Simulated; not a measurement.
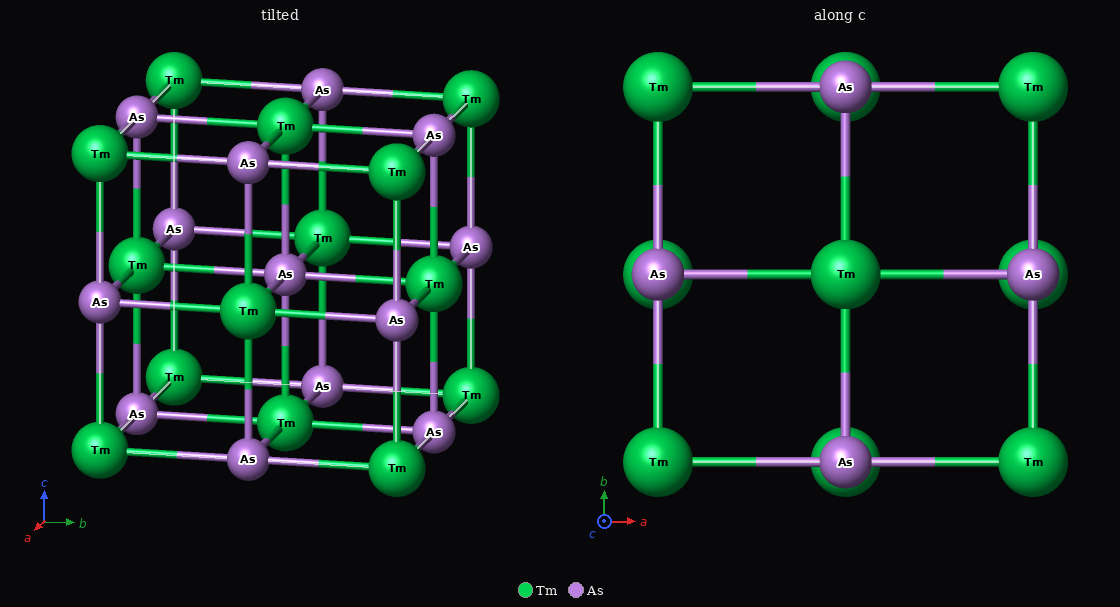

This ball-and-stick model is shown slightly off an axis and along the c axis. One conventional unit cell is framed, with atoms on its boundary repeated.

Cell constants: a = 4.972 Å, b = 4.972 Å, c = 4.972 Å, α = 90.00°, β = 90.00°, γ = 90.00°.

What ratio of elements does the structure have?

Answer. TmAs. The cell holds 4 Tm, 4 As, counting shared atoms by their share.

What is the name of this structure type?

Answer. Rock salt (NaCl type).

What are the neighbours of As?

Answer. Six Tm in an octahedral arrangement at about 2.5 Å.

Does the bonding give isolated units, chains, sheets or a framework?

Answer. The bonds build a three-dimensional framework.

Provenance: a structure as deposited in the Crystallography Open Database. The cell was then strained or its atoms displaced on purpose. It went into a calculation with the program.

At this level of theory the cell isn't at rest (compressed, at 70 GPa), so its distances can differ from those at equilibrium, the more so the softer the solid.

Run time: the run behind this (2 atoms in its input) took 3 s on one thread of Arm Neoverse V1, with a peak memory of 0.33 GiB. Command: `dft run input.yaml --threads 1 --pin off --max-ram 3072MiB --backend cpu --events-out ev --progress --plain --runs-dir out`. The host was shared, and the program was a development build.
